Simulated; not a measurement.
# TaRu (P1): convergence with n extra bands

Aim: find how far n extra bands must go before the results for TaRu settle, at PBE. This setting moves, with any that are tied to it; all else stays.

Everything below comes from runs of the program. Logs are shortened: lines on timing, memory, paths and dates and some standing lists are left out, and cuts for length are marked.

## 1. The cell of the first run

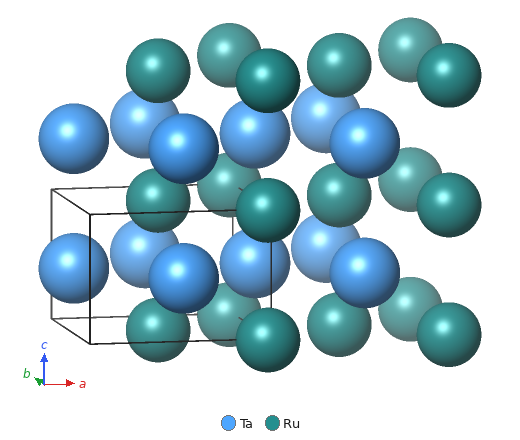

The structure, seen slightly off an axis (tantalum blue, ruthenium teal).

The cell isn't the ideal one: atoms moved at random, drawn with an rms of 0.1 Å.

## 2. With n extra bands 1

input.yaml reads:

```yaml
crystal:
  lattice:
    - [3.187, 0.0, 0.0]
    - [0.0, 3.187, 0.0]
    - [0.0, 0.0, 3.187]
  atoms:
    - { symbol: Ta, position: [0.482303, 0.486274, 0.517231] }
    - { symbol: Ru, position: [0.017899, -0.008909, -0.016673] }
kpoints:
  mp_grid: { grid: [5, 5, 5] }
scf:
  occupations: { method: fermi_dirac, width: 0.05 }
  n_extra_bands: 1
hamiltonian:
  xc: pbe
  pseudopotentials: { kind: all_electron, lapw: { basis_error: 0.001 } }
output:
  forces: true
  stress: true
  eigenvalues: true
```

Potentials or basis: all-electron LAPW, scalar-relativistic.

The run is started by

```console
dft run input.yaml --threads 1 --pin off --max-ram 3072MiB --backend cpu --events-out ev --progress --plain --runs-dir out
```

Run time: 59 s. Hardware: 1 thread of Arm Neoverse V1, shared host; peak memory 0.39 GiB.

Results:

```yaml
Free_energy: -547864.8075 eV
Pressure: -1.7 GPa
Largest_force: 0.738 eV/Å
Band_gap_on_the_k_mesh: none (metal or under the smearing width)
```

## 3. With n extra bands 2

Changes to input.yaml since step 2:

```diff
@@ -12,3 +12,3 @@
   occupations: { method: fermi_dirac, width: 0.05 }
-  n_extra_bands: 1
+  n_extra_bands: 2
 hamiltonian:
```

Potentials or basis: all-electron LAPW, scalar-relativistic.

The run is started by

```console
dft run input.yaml --threads 1 --pin off --max-ram 3072MiB --backend cpu --events-out ev --progress --plain --runs-dir out
```

Wall time 60 s (1 thread of Arm Neoverse V1, shared host); peak memory 0.39 GiB.

What came out:

```yaml
Free_energy: -547864.8075 eV
Pressure: -1.7 GPa
Largest_force: 0.738 eV/Å
Band_gap_on_the_k_mesh: none (metal or under the smearing width)
```

## 4. With n extra bands 4

Changes to input.yaml since step 3:

```diff
@@ -12,3 +12,3 @@
   occupations: { method: fermi_dirac, width: 0.05 }
-  n_extra_bands: 2
+  n_extra_bands: 4
 hamiltonian:
```

The run is started by

```console
dft run input.yaml --threads 1 --pin off --max-ram 3072MiB --backend cpu --events-out ev --progress --plain --runs-dir out
```

It took 62 s on 1 thread of Arm Neoverse V1, shared host; peak memory 0.4 GiB.

What came out:

```
Free energy            : -547864.8075 eV
Pressure               : -1.7 GPa
Largest force          : 0.738 eV/Å
Band gap on the k mesh : none (metal or under the smearing width)
```

## 5. With n extra bands 8

Changes to input.yaml since step 4:

```diff
@@ -12,3 +12,3 @@
   occupations: { method: fermi_dirac, width: 0.05 }
-  n_extra_bands: 4
+  n_extra_bands: 8
 hamiltonian:
```

The run is started by

```console
dft run input.yaml --threads 1 --pin off --max-ram 3072MiB --backend cpu --events-out ev --progress --plain --runs-dir out
```

It took 68 s on 1 thread of Arm Neoverse V1, shared host; peak memory 0.41 GiB.

What came out:

```
Free energy            : -547864.8075 eV
Pressure               : -1.7 GPa
Largest force          : 0.738 eV/Å
Band gap on the k mesh : none (metal or under the smearing width)
```

## 6. With n extra bands 16

Changes to input.yaml since step 5:

```diff
@@ -12,3 +12,3 @@
   occupations: { method: fermi_dirac, width: 0.05 }
-  n_extra_bands: 8
+  n_extra_bands: 16
 hamiltonian:
```

Potentials or basis: all-electron LAPW, scalar-relativistic.

The run is started by

```console
dft run input.yaml --threads 1 --pin off --max-ram 3072MiB --backend cpu --events-out ev --progress --plain --runs-dir out
```

It took 91 s on 1 thread of Arm Neoverse V1, shared host; peak memory 0.44 GiB.

It converged, with:

```yaml
Free_energy: -547864.8075 eV
Pressure: -1.7 GPa
Largest_force: 0.738 eV/Å
Band_gap_on_the_k_mesh: none (metal or under the smearing width)
```

## 7. With n extra bands 32

Changes to input.yaml since step 6:

```diff
@@ -12,3 +12,3 @@
   occupations: { method: fermi_dirac, width: 0.05 }
-  n_extra_bands: 16
+  n_extra_bands: 32
 hamiltonian:
```

Potentials or basis: all-electron LAPW, scalar-relativistic.

The run is started by

```console
dft run input.yaml --threads 1 --pin off --max-ram 3072MiB --backend cpu --events-out ev --progress --plain --runs-dir out
```

Output:

```text
Warning: RAYON_NUM_THREADS=1 ignored (pool sized by the plan → 1); use --threads N
LAPW: plane waves up to 8.951 Å⁻¹, error target 1.0e-3 eV per atom; small_component_spin mean_spin; Ru in spheres of 1.275 Å, 32 of its electrons in bands, Dirac shells []; Ta in spheres of 1.350 Å, 43 of its electrons in bands, Dirac shells [] (how accurate: hamiltonian.pseudopotentials.lapw.basis_error, Limitations)
scf.n_extra_bands = 32 over 38 filled bands (N_el = 75.0): the run solves 70 bands
Engine: dft, aarch64-unknown-linux-gnu
Pseudopotentials: kind: all_electron
Pseudopotential: Ta, LAPW, valence charge 43, lapw/all_electron/scalar/gaussian/Ta, Koelling and Harmon's equation, gaussian nucleus
Pseudopotential: Ru, LAPW, valence charge 32, lapw/all_electron/scalar/gaussian/Ru, Koelling and Harmon's equation, gaussian nucleus
Functional definition: PBE
  parameter kappa = 0.804
  parameter beta = 0.06672455060314922
  exchange = pbe_x(kappa = kappa, mu = beta*pi^2/3)
  correlation = pbe_c(beta = beta)
Crystal: 2 atoms, lattice volume = 32.370 Å³
Basis set: ecut = 305.2479450835699 eV, 389 PW (Γ), exchange–correlation at level 2
Bands: 70, of which v1, the nominal top of the filled ones, is band 38 counted from 1 (37 counted from 0)
Symmetry: 1 space group operations
Space group: P1 (ITA 1), of the structure as read, at distance tolerance 3.2e-5 Å
k-points: 63 of 125 (time reversal used)
Non-local potential: Ta, projectors of the file, none
Non-local potential: Ru, projectors of the file, none
Initial density: superposition of atomic densities (chi_scale 0.1, normalization cell, long waves kept (reshape's long-wave potential 0.00 eV rms))
Initial wavefunctions: plane waves of lowest kinetic energy (no species holds an atomic orbital)
Functional: x = pbe(κ = 0.804, μ = 0.2195149727645171), c = pbe(β = 0.06672455060314922)
iter 1 solved again at ethr=2.19e-3 eV; its pass at ethr=1.00e-1 eV (dr2=1.64e0 eV) is discarded
SCF iter   1: F=—  HF=-547865.762074 eV  |F-HF|=—  |Δ(HF+E_count)|=         —  Δρ=6.72e-2  dr2=1.64e0  ethr=2.19e-3  ⟨swp⟩=2.0  Hψ=26680  notcnv=0
preconditioner: auto → Kerker (q_TF=auto, 3.138 Å⁻¹)  [metal: Δε(μ)=0.002 eV  Ē_g=39.816 eV  σ=0.050 eV  W_gap=0.01  n_scr=18 (ndim 8)  ℏωp=37.5 eV  f_vac=0.000  D(μ)=2.76/eV (n_scr^D=26)]
SCF iter   2: F=—  HF=-547866.103227 eV  |F-HF|=—  |Δ(HF+E_count)|=   3.41e-1  Δρ=8.18e-2  dr2=4.26e0  ethr=2.19e-3  ⟨swp⟩=3.0  Hψ=12573  notcnv=0
SCF iter   3: F=—  HF=-547864.919885 eV  |F-HF|=—  |Δ(HF+E_count)|=    1.18e0  Δρ=2.84e-2  dr2=4.38e-1  ethr=2.19e-3  ⟨swp⟩=2.0  Hψ=11763  notcnv=0
iter 4 solved again at ethr=3.58e-5 eV; its pass at ethr=5.84e-4 eV (dr2=2.68e-2 eV) is discarded
SCF iter   4: F=—  HF=-547864.819599 eV  |F-HF|=—  |Δ(HF+E_count)|=   1.00e-1  Δρ=8.66e-3  dr2=2.68e-2  ethr=3.58e-5  ⟨swp⟩=2.0  Hψ=19440  notcnv=0
SCF iter   5: F=—  HF=-547864.809544 eV  |F-HF|=—  |Δ(HF+E_count)|=         —  Δρ=7.37e-3  dr2=2.02e-2  ethr=3.58e-5  ⟨swp⟩=2.0  Hψ=10869  notcnv=0
the basis was enlarged: its passes take 537.0 KiB over the memory plan, 1 of 1 planned eigensolver slots
SCF iter   6: F=—  HF=-547864.813012 eV  |F-HF|=—  |Δ(HF+E_count)|=   3.47e-3  Δρ=5.10e-3  dr2=1.57e-2  ethr=2.69e-5  ⟨swp⟩=2.0  Hψ=10486  notcnv=0
SCF iter   7: F=—  HF=-547864.809009 eV  |F-HF|=—  |Δ(HF+E_count)|=   4.00e-3  Δρ=3.45e-3  dr2=7.36e-3  ethr=2.09e-5  ⟨swp⟩=2.0  Hψ=9939  notcnv=0
SCF iter   8: F=—  HF=-547864.807560 eV  |F-HF|=—  |Δ(HF+E_count)|=   1.45e-3  Δρ=5.74e-4  dr2=1.53e-4  ethr=9.81e-6  ⟨swp⟩=2.0  Hψ=10748  notcnv=0
SCF iter   9: F=—  HF=-547864.807530 eV  |F-HF|=—  |Δ(HF+E_count)|=   3.06e-5  Δρ=2.80e-4  dr2=4.50e-5  ethr=2.04e-7  ⟨swp⟩=2.0  Hψ=10868  notcnv=0
SCF iter  10: F=—  HF=-547864.807524 eV  |F-HF|=—  |Δ(HF+E_count)|=   5.22e-6  Δρ=1.15e-4  dr2=8.77e-6  ethr=6.00e-8  ⟨swp⟩=2.0  Hψ=10868  notcnv=0
SCF iter  11: F=—  HF=-547864.807523 eV  |F-HF|=—  |Δ(HF+E_count)|=   1.54e-6  Δρ=2.26e-5  dr2=2.44e-7  ethr=1.17e-8  ⟨swp⟩=2.0  Hψ=10868  notcnv=0
SCF iter  12: F=-547864.807523 eV  HF=-547864.807523 eV  |F-HF|=7.02e-8  |Δ(HF+E_count)|=   3.38e-9  Δρ=1.15e-5  dr2=6.89e-8  ethr=3.26e-10  ⟨swp⟩=2.0  Hψ=10868  notcnv=0
SCF 1 converged in 12 iterations: F = -547864.807523 eV  dr2 = 6.89e-8
SCF converged after 12 iterations
Free energy (F): -547864.807523 eV
Harris-Foulkes:  -547864.807523 eV  (|F-HF|=7.02e-8)
Internal energy: -547864.780195 eV  (E = F + TS)
E sigma→0 (E₀):  -547864.793859 eV
Entropy (-TS):   -0.027328 eV (-13.664 meV/atom)
Fermi energy:    25.524283 eV
--- Per-component energies (eV) ---
  E_band       = -9088.942049
  E_kinetic    = 602146.330562
  E_xc         = -12264.865871
  E_electrostatic = -1137746.244886  (all electrons and nuclei)
  E_smearing   = -0.027328  (= −TS)
  E_closure    = 0.000000  (closes the sum)
  E_atoms      = -547845.313447  (free atoms, spherical and without spin; not in F)
  Σ components = -547864.807523   (vs F -547864.807523, Δ=0.00e0)
  Basis errors (estimates in eV, not in F): energy 3.1e-4 per atom: plane waves 2.7e-4 (1.4e-4 summed), levels above the bands 0.0e0, relativity 6.8e-8, radial functions 4.4e-5, core shells 1.6e-7; eigenvalues (radial functions only) 2.6e-5; not estimated: angular momenta, meshes, grids; target (lapw.basis_error) 1.0e-3; muffin-tin radii Ru 1.275 Å, Ta 1.350 Å
--- Forces (eV/Å), atoms counted from 1 ---
  atom   1  Ta     0.51797278     0.09505321    -0.51705175
  atom   2  Ru    -0.51798428    -0.09505480     0.51706351
  max |Σ_I F_I| component: 1.18e-5 eV/Å
--- Stress (GPa, compression-positive) ---
       -2.528037       0.120708      -0.586605
        0.120708      -0.386201      -0.128489
       -0.586605      -0.128489      -2.249178
  P = ⅓ Tr σ = -1.7211 GPa (-17.211 kbar)
--- Band table (eV; the first three rows and the last of 63) ---
  k-point 0: bands = ["-418.4326", "-418.4275", "-418.4150", "-370.5297", "-370.5245", "-370.5226", "-244.5078", "-244.4960", "-244.4736", "-244.4666", "-244.4627", "-192.0874", "-192.0858", "-192.0782", "-192.0758", "-192.0746", "-47.6847", "-43.1367", "-17.6812", "-17.6750", "-17.6473", "-9.5030", "-9.4970", "-9.4935", "5.0327", "5.0369", "5.0377", "5.0417", "5.0433", "5.0437", "5.0485", "16.7042", "19.6302", "19.6947", "23.0309", "23.1785", "23.1798", "26.3038", "26.4593", "29.3330", "29.3450", "29.5643", "33.3993", "33.5346", "33.5929", "40.2522", "40.4257", "40.4623", "41.7877", "44.9991", "45.1398", "49.0993", "51.9412", "52.0539", "53.6979", "53.7452", "53.8979", "58.9119", "59.1560", "59.3050", "61.0869", "61.1287", "61.5563", "63.9832", "67.0210", "67.2445", "67.3419", "68.4803", "69.1741", "69.1907"]
  k-point 1: bands = ["-418.4326", "-418.4275", "-418.4150", "-370.5297", "-370.5245", "-370.5226", "-244.5078", "-244.4960", "-244.4736", "-244.4666", "-244.4627", "-192.0874", "-192.0858", "-192.0782", "-192.0758", "-192.0746", "-47.6817", "-43.1338", "-17.7014", "-17.6702", "-17.6510", "-9.6116", "-9.4990", "-9.4938", "5.0311", "5.0354", "5.0392", "5.0400", "5.0426", "5.0441", "5.0480", "17.5479", "20.0509", "20.2735", "23.0192", "23.1170", "23.3691", "25.4531", "26.6272", "27.5950", "27.7090", "28.9676", "31.4240", "36.1188", "36.1930", "40.5104", "41.7630", "41.7916", "42.3765", "45.4903", "45.6957", "46.6244", "50.0755", "51.9993", "52.0582", "53.1364", "56.8704", "57.4370", "58.1360", "58.6692", "59.5748", "60.0775", "61.1383", "64.0935", "64.3194", "65.3575", "67.9925", "68.2068", "69.3495", "71.2740"]
  k-point 2: bands = ["-418.4326", "-418.4275", "-418.4150", "-370.5297", "-370.5245", "-370.5226", "-244.5078", "-244.4960", "-244.4736", "-244.4666", "-244.4627", "-192.0874", "-192.0858", "-192.0782", "-192.0758", "-192.0746", "-47.6768", "-43.1291", "-17.7480", "-17.6603", "-17.6450", "-9.7879", "-9.4975", "-9.4943", "5.0225", "5.0312", "5.0391", "5.0403", "5.0435", "5.0466", "5.0517", "19.5429", "21.0012", "21.0968", "22.9228", "23.0404", "23.8033", "23.9672", "25.8647", "25.8918", "26.4172", "28.0831", "29.8626", "39.4387", "40.1044", "40.5396", "40.8256", "41.4949", "44.4330", "44.6028", "46.3714", "48.8411", "48.9271", "52.0884", "52.1384", "52.9704", "53.2089", "56.9493", "57.1567", "58.0727", "59.1928", "59.2611", "59.7780", "61.1789", "62.1798", "62.2166", "63.5574", "70.7483", "71.8026", "71.9557"]
  k-point 62: bands = ["-418.4326", "-418.4275", "-418.4150", "-370.5297", "-370.5245", "-370.5226", "-244.5078", "-244.4960", "-244.4736", "-244.4666", "-244.4627", "-192.0874", "-192.0858", "-192.0782", "-192.0758", "-192.0746", "-47.6721", "-43.1207", "-17.7497", "-17.6962", "-17.6806", "-9.7491", "-9.5873", "-9.5692", "5.0260", "5.0364", "5.0388", "5.0396", "5.0440", "5.0455", "5.0479", "20.1095", "21.1148", "21.5154", "22.0096", "22.3042", "22.9422", "25.6138", "26.0444", "26.3638", "28.2951", "28.8714", "31.7730", "35.8801", "38.2227", "38.6064", "40.1105", "41.8999", "43.4243", "44.2541", "45.4101", "48.0494", "49.8503", "51.6629", "53.2815", "54.4146", "54.7654", "55.3029", "55.7688", "56.7534", "60.2760", "60.9234", "62.7069", "63.8566", "64.1372", "65.0580", "66.0155", "66.6926", "68.4134", "68.6514"]
```

Run time: 2.1 min. Hardware: 1 thread of Arm Neoverse V1, shared host; peak memory 0.51 GiB.

Results:

```yaml
Free_energy: -547864.8075 eV
Pressure: -1.7 GPa
Largest_force: 0.738 eV/Å
Band_gap_on_the_k_mesh: none (metal or under the smearing width)
```

## 8. Result

```
n extra bands  energy less the tightest run, at zero smearing (meV/atom)  SCF cycles  CPU time (s)  peak memory (GiB)
            1                                                       0.00          12            59               0.39
            2                                                       0.01          12            60               0.39
            4                                                       0.01          12            62                0.4
            8                                                       0.01          12            68               0.41
           16                                                       0.01          12            91               0.44
           32                                                       0.00          12           120               0.51
```

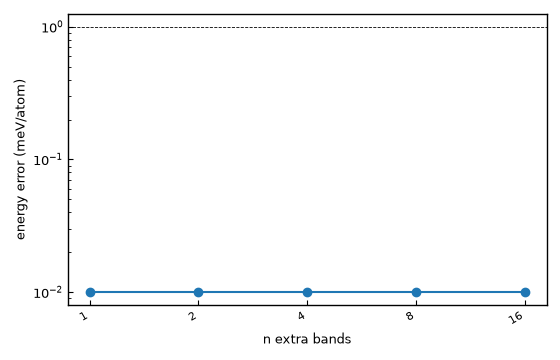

Size of the energy error against the tightest run, which is left out; errors under 0.01 meV/atom are drawn at 0.01, and the dashed line marks 1 meV/atom.

Against the tightest run, the energy stays within 1 meV/atom from 1 on. The tightest run that finished is the yardstick and may itself not be fully converged.

Caveats: all runs use coarse meshes; the k mesh is thin for a metal, which can move the energy by tens of meV per atom.
